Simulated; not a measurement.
# Geometry relaxation of VN (part 2 of 2)

VN (slab, 6 atoms in the cell); DFT PBEsol, scalar-relativistic, plane waves, PAW, no spin polarisation; cutoff 420 eV, 12×12×1 k-mesh, Gaussian smearing of 0.1 eV. The structure derives from a Materials Project entry. The input holds or restrains some coordinates. It belongs to a series of runs on one base structure; here: clean slab, lower half held.

Geometry of the input (Å; fractional positions):
```
2.7103  0.0000  0.0000
-1.3552  2.3472  0.0000
0.0000  0.0000  23.5534
N  0.3333  0.6667  0.3609
V  0.6667  0.3333  0.4165
N  0.3333  0.6667  0.4722
V  0.6667  0.3333  0.5278
N  0.3333  0.6667  0.5835
V  0.6667  0.3333  0.6391
```

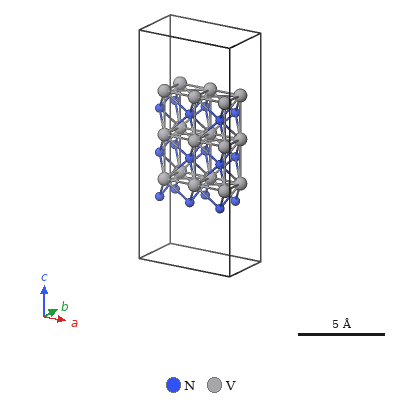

*The geometry at step 2 of the log (ball-and-stick view of the 3 × 2 repeat of the cell, with the vacuum cut short, seen slightly off an axis).*

What the program printed, continued
```
SCF iter   1: F=—  HF=-9794.426095 eV  |F-HF|=—  |Δ(HF+E_count)|=         —  Δρ=8.74e-4  dr2=2.83e-3  ethr=6.04e-5  p=0.083 e·Å  D=1.01e-1 V/Å  ΔV_dip=-2.37 eV  dr2_dipole=3.74e-4  V_vac-E_F(+/−)=5.23/7.60 eV  ⟨swp⟩=2.0  Hψ=1233  notcnv=0
efield: sawtooth ramp at fractional position 0.9800 (handed on by an earlier solve), width 0.0400; the density the first Hamiltonian is built on has a dipole p = 0.083 e·Å; the dipole correction subtracts the counter field D = 1.01e-1 V/Å, which shifts the + side's vacuum level by -2.37 eV against the − side's; the planar-averaged density in the ramp window peaks in size at 9.8e-7 e/Å³
preconditioner: auto → LDOS  [metal: Δε(μ)=0.044 eV  Ē_g=7.144 eV  σ=0.100 eV  W_gap=0.24  n_scr=16 (ndim 8)  ℏωp=16.6 eV  f_vac=0.586  D(μ)=5.19/eV (n_scr^D=18)  β→1.0]
SCF iter   2: F=—  HF=-9794.425821 eV  |F-HF|=—  |Δ(HF+E_count)|=   2.74e-4  Δρ=6.88e-4  dr2=1.79e-3  ethr=5.24e-6  p=0.084 e·Å  D=1.01e-1 V/Å  ΔV_dip=-2.38 eV  dr2_dipole=1.53e-4  V_vac-E_F(+/−)=5.22/7.60 eV  ⟨swp⟩=2.8  Hψ=1106  notcnv=0
SCF iter   3: F=—  HF=-9794.425709 eV  |F-HF|=—  |Δ(HF+E_count)|=   1.12e-4  Δρ=2.76e-4  dr2=1.77e-4  ethr=3.31e-6  p=0.083 e·Å  D=1.00e-1 V/Å  ΔV_dip=-2.37 eV  dr2_dipole=8.16e-6  V_vac-E_F(+/−)=5.23/7.60 eV  ⟨swp⟩=2.0  Hψ=885  notcnv=0
SCF iter   4: F=—  HF=-9794.425688 eV  |F-HF|=—  |Δ(HF+E_count)|=   2.12e-5  Δρ=9.96e-5  dr2=1.62e-5  ethr=3.27e-7  p=0.083 e·Å  D=1.00e-1 V/Å  ΔV_dip=-2.36 eV  dr2_dipole=1.22e-6  V_vac-E_F(+/−)=5.24/7.60 eV  ⟨swp⟩=3.0  Hψ=1060  notcnv=0
SCF iter   5: F=-9794.425691 eV  HF=-9794.425691 eV  |F-HF|=7.53e-7  |Δ(HF+E_count)|=   2.45e-6  Δρ=2.74e-5  dr2=1.24e-6  ethr=8.99e-9  p=0.083 e·Å  D=1.00e-1 V/Å  ΔV_dip=-2.36 eV  dr2_dipole=1.63e-10  V_vac-E_F(+/−)=5.24/7.60 eV  ⟨swp⟩=19.3  Hψ=7029  notcnv=0
SCF 3 converged in 5 iterations: F = -9794.425691 eV  dr2 = 1.24e-6
relax step   3: F+E_penalty+E_count = -9794.42569143 eV  Δ(F+E_penalty+E_count) = -2.239e-3 eV  max|allowed force component| = 8.482e-2 eV/Å  Δτ_max = 0.0093 Å  (5 SCF iters, dr2 threshold 4.86e-6 eV, accepted)
SCF iter   1: F=—  HF=-9794.426039 eV  |F-HF|=—  |Δ(HF+E_count)|=         —  Δρ=4.65e-4  dr2=1.63e-3  ethr=1.17e-5  p=0.083 e·Å  D=1.00e-1 V/Å  ΔV_dip=-2.36 eV  dr2_dipole=4.53e-4  V_vac-E_F(+/−)=5.24/7.60 eV  ⟨swp⟩=2.0  Hψ=1126  notcnv=0
efield: sawtooth ramp at fractional position 0.9800 (handed on by an earlier solve), width 0.0400; the density the first Hamiltonian is built on has a dipole p = 0.083 e·Å; the dipole correction subtracts the counter field D = 1.00e-1 V/Å, which shifts the + side's vacuum level by -2.36 eV against the − side's; the planar-averaged density in the ramp window peaks in size at 4.9e-7 e/Å³
preconditioner: auto → LDOS  [metal: Δε(μ)=0.041 eV  Ē_g=7.141 eV  σ=0.100 eV  W_gap=0.22  n_scr=16 (ndim 8)  ℏωp=16.6 eV  f_vac=0.586  D(μ)=5.21/eV (n_scr^D=18)  β→1.0]
SCF iter   2: F=—  HF=-9794.426036 eV  |F-HF|=—  |Δ(HF+E_count)|=   3.37e-6  Δρ=4.63e-4  dr2=5.85e-4  ethr=3.01e-6  p=0.083 e·Å  D=1.00e-1 V/Å  ΔV_dip=-2.36 eV  dr2_dipole=7.98e-6  V_vac-E_F(+/−)=5.24/7.60 eV  ⟨swp⟩=2.0  Hψ=968  notcnv=0
SCF iter   3: F=—  HF=-9794.425961 eV  |F-HF|=—  |Δ(HF+E_count)|=   7.46e-5  Δρ=1.77e-4  dr2=7.11e-5  ethr=1.08e-6  p=0.083 e·Å  D=1.00e-1 V/Å  ΔV_dip=-2.36 eV  dr2_dipole=4.70e-7  V_vac-E_F(+/−)=5.25/7.60 eV  ⟨swp⟩=2.9  Hψ=945  notcnv=0
SCF iter   4: F=—  HF=-9794.425954 eV  |F-HF|=—  |Δ(HF+E_count)|=   7.39e-6  Δρ=2.40e-5  dr2=7.63e-7  ethr=1.32e-7  p=0.083 e·Å  D=1.00e-1 V/Å  ΔV_dip=-2.36 eV  dr2_dipole=1.53e-8  V_vac-E_F(+/−)=5.25/7.60 eV  ⟨swp⟩=2.9  Hψ=992  notcnv=0
SCF iter   5: F=—  HF=-9794.425954 eV  |F-HF|=—  |Δ(HF+E_count)|=   7.13e-7  Δρ=1.13e-5  dr2=2.34e-7  ethr=1.85e-10  p=0.083 e·Å  D=1.00e-1 V/Å  ΔV_dip=-2.36 eV  dr2_dipole=4.04e-9  V_vac-E_F(+/−)=5.25/7.60 eV  ⟨swp⟩=17.3  Hψ=5857  notcnv=0
SCF iter   6: F=-9794.425955 eV  HF=-9794.425955 eV  |F-HF|=2.10e-7  |Δ(HF+E_count)|=   4.57e-7  Δρ=5.77e-6  dr2=7.00e-8  ethr=1.85e-10  p=0.083 e·Å  D=1.00e-1 V/Å  ΔV_dip=-2.36 eV  dr2_dipole=5.96e-10  V_vac-E_F(+/−)=5.25/7.60 eV  ⟨swp⟩=11.3  Hψ=4568  notcnv=0
SCF 4 converged in 6 iterations: F = -9794.425955 eV  dr2 = 7.00e-8
relax step   4: F+E_penalty+E_count = -9794.42595516 eV  Δ(F+E_penalty+E_count) = -2.637e-4 eV  max|allowed force component| = 1.840e-3 eV/Å  Δτ_max = 0.0049 Å  (6 SCF iters, accepted)
WARN: The output density's exchange-correlation potential varies sharply where the density is thin. Do not read a vacuum level from v_tot or v_xc, or from such a field of the output density. On a cell that repeats whose density bears no net charge and no dipole along the vacuum's axis use v_es (v_loc + v_h of the components); under efield.dipole_correction with no amplitude use v_es + v_field, which holds any external_charges[].barrier, or the levels of the report's work_function block, which leave it out; under a non-zero efield.amplitude the vacuum is tilted and has no level; on a cell that repeats and bears such a dipole with no correction it is tilted too, and efield.dipole_correction with no amplitude gives each side of its ramp a level where efield: is served; in a cell that repeats whose density bears a net charge (total_charge, or a fill off its count) it is curved and has none; of a slab under crystal.periodic whose density bears no net charge use v_es, which has a level on each side, short of where the two are joined; of another it falls or rises all the way out and has none; of a slab beside external_charges read slab_vacuum_level instead, which it has where they leave it neutral. The grid or the basis barely resolves most such structure, and the values can differ between equally converged runs; as a rule a tighter scf.convergence.dr2_threshold does not remove it. Where the density itself ripples (under the LDA too) a higher basis.ecutwfc lessens it. The files hold the spikes' plane waves up to the density's cutoff. Files: v_tot_of_output_density and the like, and their columns of v_z.tsv (output.write_potential); v_xc_of_output_density and the like, and their columns of v_comp_z.tsv (output.write_potential_components). Measured: with its Gaussian average of σ = 0.25 Å subtracted twice, the exchange-correlation potential is over 0.1 eV at 33 of the grid points where the equally averaged density (valence and model cores) is under 1e-3 e/Å³, and 0.302 eV at the most among them, at an averaged density of 5.0e-8 e/Å³. The input density's (outcome.potential() and, of a run that writes arrays, v_tot and v_xc) is over 0.1 eV, so measured, at 2335 points of its own thin density, 0.233 eV at the most. See output.write_potential in the manual, Limitations
SCF converged after 6 iterations
Free energy (F): -9794.425955 eV
Harris-Foulkes:  -9794.425955 eV  (|F-HF|=2.10e-7)
Internal energy: -9794.399673 eV  (E = F + TS)
E sigma→0 (E₀):  -9794.412814 eV
Entropy (-TS):   -0.026282 eV (-4.380 meV/atom)
Fermi energy:    1.817657 eV
Dipole field:    D = 0.100038 V/Å  (p = 0.082840 e·Å, saw-weighted, corrected)
Work function:   Φ+ = 5.2459 eV   Φ− = 7.6022 eV
Levels:          The Fermi level and band energies are counted from a zero that moves with the ramp; work functions are not
--- Per-component energies (eV) ---
  E_band       = -1134.775779
  E_kinetic    = 1399.814991
  E_local      = -76162.153789  (includes V_loc(G=0)·N_el)
  E_nonlocal   = 0.275284
  E_hartree    = 37498.495524
  E_xc         = -567.581653
  E_vxc        = -723.450799  (∫ρ·V_xc dr)
  E_paw        = -3623.219466  (= ΣΔE_a)
  E_vpaw       = -644.738211  (= ΣTr[D̂ρ^β])
  E_aug_tail   = 0.001096  (compensation charges beyond the density's cutoff)
  E_efield     = 0.004144  (sawtooth field / dipole correction)
  E_vefield    = -1.510582  (∫n·V_field dr)
  E_ewald      = 31659.430862
  E_core_change = 0.533334  (= ΣΔE_core)
  E_smearing   = -0.026282  (= −TS)
  E_closure    = 0.000000  (closes the sum)
  Σ components = -9794.425955   (vs F -9794.425955, Δ=0.00e0)
--- Forces (eV/Å), atoms counted from 1 ---
  atom   1  N      0.00000000    -0.00000000     5.11917736
  atom   2  V      0.00000000     0.00000000    -6.07063291
  atom   3  N      0.00000000    -0.00000000     0.95054921
  atom   4  V      0.00000000    -0.00000000    -0.00184002
  atom   5  N      0.00000000    -0.00000000     0.00138434
  atom   6  V     -0.00000000    -0.00000000     0.00136773
  max |Σ_I F_I| component: 5.70e-6 eV/Å
--- Band table (eV; the first three rows and the last of 19) ---
  k-point 0: bands = ["-62.4733", "-62.2525", "-62.0697", "-36.7335", "-36.2492", "-36.0850", "-36.0717", "-36.0717", "-35.8745", "-35.8745", "-35.6207", "-35.6207", "-15.1054", "-13.9581", "-11.8372", "-5.6017", "-3.4312", "-1.6032", "-1.6032", "-1.3209", "-1.1265", "-1.1265", "0.7012", "0.7012", "1.1913", "1.2779", "1.9886", "1.9886", "2.6064", "2.6324", "2.6324", "3.6706", "3.6706"]
  k-point 1: bands = ["-62.4657", "-62.2450", "-62.0625", "-36.7220", "-36.2410", "-36.1191", "-36.0820", "-36.0781", "-35.9215", "-35.8847", "-35.6652", "-35.6306", "-14.9829", "-13.8880", "-11.7694", "-5.4639", "-3.3409", "-1.9645", "-1.5539", "-1.4331", "-1.2150", "-1.1679", "0.4257", "0.7130", "1.0301", "1.2208", "1.7865", "2.0971", "2.5857", "2.6335", "2.7316", "3.6311", "3.9020"]
  k-point 2: bands = ["-62.4449", "-62.2245", "-62.0427", "-36.6905", "-36.2569", "-36.2085", "-36.1103", "-36.0606", "-36.0476", "-35.9125", "-35.7857", "-35.6575", "-14.6390", "-13.6972", "-11.5729", "-5.1099", "-3.1714", "-2.7975", "-2.0981", "-1.5092", "-1.4133", "-0.9266", "-0.1035", "0.6975", "0.7629", "0.9143", "1.6353", "2.4235", "2.4805", "2.7564", "2.8311", "3.5455", "4.2865"]
  k-point 18: bands = ["-62.3446", "-62.1253", "-61.9471", "-36.5853", "-36.5361", "-36.5173", "-36.3753", "-36.3120", "-36.0953", "-36.0890", "-36.0504", "-35.9679", "-12.7594", "-12.6744", "-10.2799", "-5.3563", "-4.4909", "-4.0123", "-3.9882", "-2.8471", "-2.6350", "-1.8300", "-0.1717", "0.3151", "1.3572", "1.5954", "1.6164", "1.9199", "3.2104", "3.3363", "3.9032", "4.4185", "4.4875"]
--- Relaxed structure (4 steps of the walk, 4 accepted, 0 SCFs on fresh bases) ---
  F+E_penalty+E_count = -9794.42595516 eV   max|allowed force component| = 1.840e-3 eV/Å
  atoms:
    - { symbol: N, position: [0.33333333333333326, 0.6666666666666665, 0.36088196730000005] }
    - { symbol: V, position: [0.6666666666666667, 0.3333333333333333, 0.41652918040000003] }
    - { symbol: N, position: [0.33333333333333326, 0.6666666666666665, 0.47217639350000007] }
    - { symbol: V, position: [0.6666666666666667, 0.3333333333333333, 0.527572381574489] }
    - { symbol: N, position: [0.33333333333333326, 0.6666666666666665, 0.5836072668283743] }
    - { symbol: V, position: [0.6666666666666667, 0.3333333333333333, 0.6375359938730379] }
```

Trajectory as extended XYZ (Å, eV, eV/Å), 4 frames, from step=1 to step=4
```
6
Lattice="2.7103 0.0000 0.0000 -1.3552 2.3472 0.0000 0.0000 0.0000 23.5534" Properties=species:S:1:pos:R:3:forces:R:3 step=1 energy=-9794.41367
N     0.0000    1.5648    8.5000    0.0000   0.0000   5.1288
V     1.3552    0.7824    9.8107    0.0000   0.0000  -6.0316
N     0.0000    1.5648   11.1214    0.0000   0.0000   0.9901
V     1.3552    0.7824   12.4320    0.0000   0.0000   0.1271
N     0.0000    1.5648   13.7427    0.0000   0.0000   0.4173
V     1.3552    0.7824   15.0534    0.0000   0.0000  -0.6318
6
Lattice="2.7103 0.0000 0.0000 -1.3552 2.3472 0.0000 0.0000 0.0000 23.5534" Properties=species:S:1:pos:R:3:forces:R:3 step=2 energy=-9794.42345
N     0.0000    1.5648    8.5000    0.0000   0.0000   5.1232
V     1.3552    0.7824    9.8107    0.0000   0.0000  -6.0482
N     0.0000    1.5648   11.1214    0.0000   0.0000   0.9507
V     1.3552    0.7824   12.4293    0.0000   0.0000  -0.0895
N     0.0000    1.5648   13.7354    0.0000   0.0000   0.2787
V     1.3552    0.7824   15.0243    0.0000   0.0000  -0.2144
6
Lattice="2.7103 0.0000 0.0000 -1.3552 2.3472 0.0000 0.0000 0.0000 23.5534" Properties=species:S:1:pos:R:3:forces:R:3 step=3 energy=-9794.42569
N     0.0000    1.5648    8.5000    0.0000   0.0000   5.1201
V     1.3552    0.7824    9.8107    0.0000   0.0000  -6.0601
N     0.0000    1.5648   11.1214    0.0000   0.0000   0.9496
V     1.3552    0.7824   12.4275    0.0000   0.0000  -0.0835
N     0.0000    1.5648   13.7411    0.0000   0.0000   0.0848
V     1.3552    0.7824   15.0150    0.0000   0.0000  -0.0109
6
Lattice="2.7103 0.0000 0.0000 -1.3552 2.3472 0.0000 0.0000 0.0000 23.5534" Properties=species:S:1:pos:R:3:forces:R:3 step=4 energy=-9794.42596
N     0.0000    1.5648    8.5000    0.0000   0.0000   5.1192
V     1.3552    0.7824    9.8107    0.0000   0.0000  -6.0706
N     0.0000    1.5648   11.1214    0.0000   0.0000   0.9505
V     1.3552    0.7824   12.4261    0.0000   0.0000  -0.0018
N     0.0000    1.5648   13.7459    0.0000   0.0000   0.0014
V     1.3552    0.7824   15.0161    0.0000   0.0000   0.0014
```

Results in brief

| quantity | value |
| --- | --- |
| outcome | converged under the restraints of the input |
| electrons treated | 54 |
| free energy | −9794.4260 eV |
| work function, top face | 5.25 eV |
| work function, bottom face | 7.60 eV |
| Fermi energy | 1.818 eV |
| gap on the k-point mesh | none (metallic) |
| final volume | 149.84 Å³ |
| work function (upper face) | 5.25 eV |
| largest force (length of the vector) at the end, held atoms and coordinates included | 6.071 eV/Å |
| hardware | 1 thread of Arm Neoverse V1, 24 GiB of memory available, shared host |
| wall time | 56 s |
| peak memory | 0.39 GiB |

Notes

Warnings of the run: the exchange-correlation potential is rough where the density is thin. The run has no spin polarisation, so a magnetic state may lie lower.
